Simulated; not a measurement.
# A series of single points on InP

System: InP (Fm-3m, 2 atoms in the cell).
Method: DFT LDA, scalar-relativistic, plane waves, PAW, no spin polarisation.

The 6 runs differ only in the geometry, by an even scaling of the cell at fixed fractional positions. The structure derives from an entry of the Crystallography Open Database.

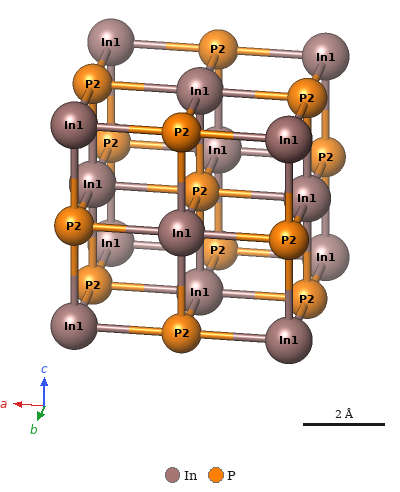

Figure 1. The structure of run 4 (ball-and-stick view of the cell 4 times as large as that of the calculation, set on its symmetry axes, seen at an oblique angle; atoms are numbered from 1 in the order of the input).

## Input of run 4
```yaml
crystal:
  lattice:
    - [0.0, 2.6914463608, 2.6914463608]
    - [2.6914463608, 0.0, 2.6914463608]
    - [2.6914463608, 2.6914463608, 0.0]
  atoms:
    - { symbol: In, position: [0.0, 0.0, 0.0] }
    - { symbol: P, position: [0.5, 0.5, 0.5] }
basis:
  ecutwfc: 420
kpoints:
  mp_grid: { grid: [14, 14, 14] }
hamiltonian:
  xc: lda
scf:
  occupations: { method: fermi_dirac, width: 0.15 }
output:
  eigenvalues: true
phonons:
  method: dfpt
  eigenvectors: true
```

Command:
```bash
dft run input.yaml --threads 1 --pin off --max-ram 3072MiB --backend cpu --events-out ev --progress --plain --runs-dir out
```

Run 3 differs from it as follows:
```diff
-    - [0.0, 2.6914463608, 2.6914463608]
-    - [2.6914463608, 0.0, 2.6914463608]
-    - [2.6914463608, 2.6914463608, 0.0]
+    - [0.0, 2.6497014646, 2.6497014646]
+    - [2.6497014646, 0.0, 2.6497014646]
+    - [2.6497014646, 2.6497014646, 0.0]
```

## Results, with one run withheld

```tsv
run	volume per atom (Å³)	free energy per atom, from the lowest run given (meV)
1	15.813	359.17
2	17.226	130.72
3	18.603	?
4	19.497	2.30
5	19.894	0.00
6	20.292	2.12
```

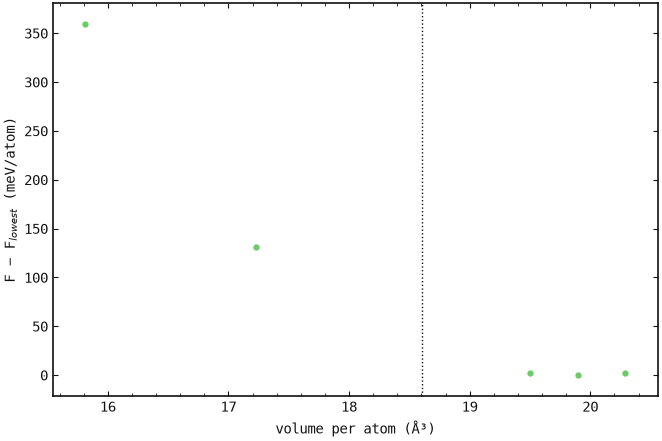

Figure 2. Free energy per atom of the runs given; the dotted line marks run 3.

What should run 3 give?

A cubic polynomial in V^(−2/3) (the Birch–Murnaghan form), fitted to the 5 runs given, misses them by at most 0.01 meV per atom. With x = V^(−2/3) − 0.14346 Å⁻², it reads F = 36.042 + 10009 x + 7.0629e+05 x² + 1.5779e+06 x³ (meV per atom). At run 3 it gives 26.51 meV per atom, and the run itself gives 26.43. The fit has its minimum at 19.895 Å³ per atom, where V d²F/dV² gives 89.2 GPa: the bulk modulus at this level, since symmetry fixes the shape and the positions.

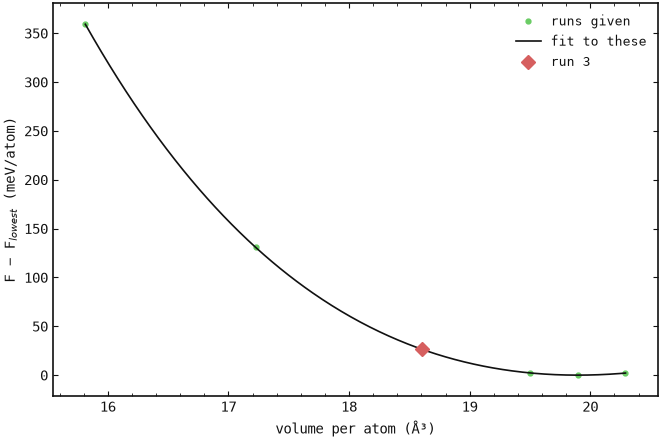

Figure 3. The fit and the withheld run.

## Output, shortened to warnings, some set-up lines, iterations and results (run 3)
```
Basis set: ecut = 420 eV, 725 PW (Γ), exchange–correlation on 54×54×54 points (8 copies of the dense FFT grid, shifted against one another)
Symmetry: 48 space group operations
k-points: 244 of 2744 (irreducible under 8 space group operations, time reversal used)
Initial density: superposition of atomic densities (neutral atoms: chi_scale 0, normalization atom), corrected by the library's trained network
[...]
SCF iter   1: F=—  HF=-6183.194875 eV  |F-HF|=—  |Δ(HF+E_count)|=         —  Δρ=9.67e-3  dr2=2.97e-2  ethr=1.77e-3  ⟨swp⟩=5.7  Hψ=19912  notcnv=0
SCF iter   2: F=—  HF=-6183.186264 eV  |F-HF|=—  |Δ(HF+E_count)|=   8.61e-3  Δρ=5.70e-3  dr2=1.00e-2  ethr=1.65e-4  ⟨swp⟩=1.0  Hψ=5136  notcnv=0
SCF iter   3: F=—  HF=-6183.183122 eV  |F-HF|=—  |Δ(HF+E_count)|=   3.14e-3  Δρ=1.58e-3  dr2=5.95e-4  ethr=5.58e-5  ⟨swp⟩=2.1  Hψ=5322  notcnv=0
SCF iter   4: F=—  HF=-6183.182936 eV  |F-HF|=—  |Δ(HF+E_count)|=   1.86e-4  Δρ=6.10e-4  dr2=1.00e-4  ethr=3.30e-6  ⟨swp⟩=2.2  Hψ=4910  notcnv=0
SCF iter   5: F=—  HF=-6183.182903 eV  |F-HF|=—  |Δ(HF+E_count)|=   3.29e-5  Δρ=5.50e-5  dr2=1.06e-6  ethr=5.57e-7  ⟨swp⟩=2.2  Hψ=4841  notcnv=0
SCF iter   6: F=—  HF=-6183.182903 eV  |F-HF|=—  |Δ(HF+E_count)|=   4.49e-7  Δρ=1.04e-5  dr2=3.13e-8  ethr=5.89e-9  ⟨swp⟩=2.7  Hψ=5083  notcnv=0
SCF iter   7: F=—  HF=-6183.182903 eV  |F-HF|=—  |Δ(HF+E_count)|=   1.34e-9  Δρ=2.45e-6  dr2=1.53e-9  ethr=1.74e-10  ⟨swp⟩=2.1  Hψ=5398  notcnv=0
SCF iter   8: F=—  HF=-6183.182903 eV  |F-HF|=—  |Δ(HF+E_count)|=  5.13e-10  Δρ=6.02e-7  dr2=1.18e-10  ethr=8.51e-12  ⟨swp⟩=2.1  Hψ=4920  notcnv=0
SCF iter   9: F=-6183.182903 eV  HF=-6183.182903 eV  |F-HF|=7.28e-12  |Δ(HF+E_count)|=  5.09e-11  Δρ=1.28e-7  dr2=6.07e-12  ethr=1.00e-12  ⟨swp⟩=7.7  Hψ=17729  notcnv=0
SCF 1 converged in 9 iterations: F = -6183.182903 eV  dr2 = 6.07e-12
DFPT response loops at Γ: preconditioner auto → Kerker (q_TF=auto, 2.417 Å⁻¹) (partly filled bands, converged f_vac=0.000); β = 1.00, the filter's whole step (`scf.mixing.beta` (0.50) is not read by the response loops under this deck's `scf.mixing.preconditioner`; to damp them name `kerker` or …
SCF converged after 9 iterations
Free energy (F): -6183.182903 eV
Harris-Foulkes:  -6183.182903 eV  (|F-HF|=7.28e-12)
Internal energy: -6183.120718 eV  (E = F + TS)
E sigma→0 (E₀):  -6183.151810 eV
Entropy (-TS):   -0.062186 eV (-31.093 meV/atom)
Fermi energy:    10.967984 eV
--- Per-component energies (eV) ---
  E_band       = 13.026589
  E_kinetic    = 317.564682
  E_local      = -1113.888899  (includes V_loc(G=0)·N_el)
  E_nonlocal   = 406.362074
  E_hartree    = 439.801433
  E_xc         = -276.313962
  E_vxc        = -164.080246  (∫ρ·V_xc dr)
  E_paw        = -4556.146266  (= ΣΔE_a)
  E_vpaw       = -312.534015  (= ΣTr[D̂ρ^β])
  E_aug_tail   = 0.000028  (compensation charges beyond the density's cutoff)
  E_ewald      = -1400.901695
  E_core_change = 0.401888  (= ΣΔE_core)
  E_smearing   = -0.062186  (= −TS)
  E_closure    = 0.000000  (closes the sum)
  Σ components = -6183.182903   (vs F -6183.182903, Δ=0.00e0)
--- Phonons (Γ-DFPT): 2 representative perturbations + reference, on 244 of 2744 k-points (Σ response iterations 6) ---
  k mesh reduced under 8 symmetry operations, with k and −k counted as one. Each operation leaves every solved perturbation unchanged. A smaller set is not used because it would not reduce the number of displacements times k-points to solve
  ASR residual: 4.995e-5 → 0.000e0 eV/Å²; symmetrization residual: 9.286e-6 eV/Å²
  ASR residual per site (eV/Å²): 5.00e-5 3.98e-5
  Γ frequencies (cm⁻¹): 0.00 0.00 0.00 215.07 215.07 215.07
  non-analytic LO–TO correction: not included (Born effective charges unavailable; polar crystals: no LO–TO splitting at Γ)
```

Notes: Results are sensitive to the k-point mesh.

Timing: 6 timed runs behind this (LDA phonon) took 20 to 31 s of wall time each (median 24 s), on one thread of Intel Xeon Platinum 8488C (Sapphire Rapids). The hosts were shared, so the times are rough. The program was a development build.
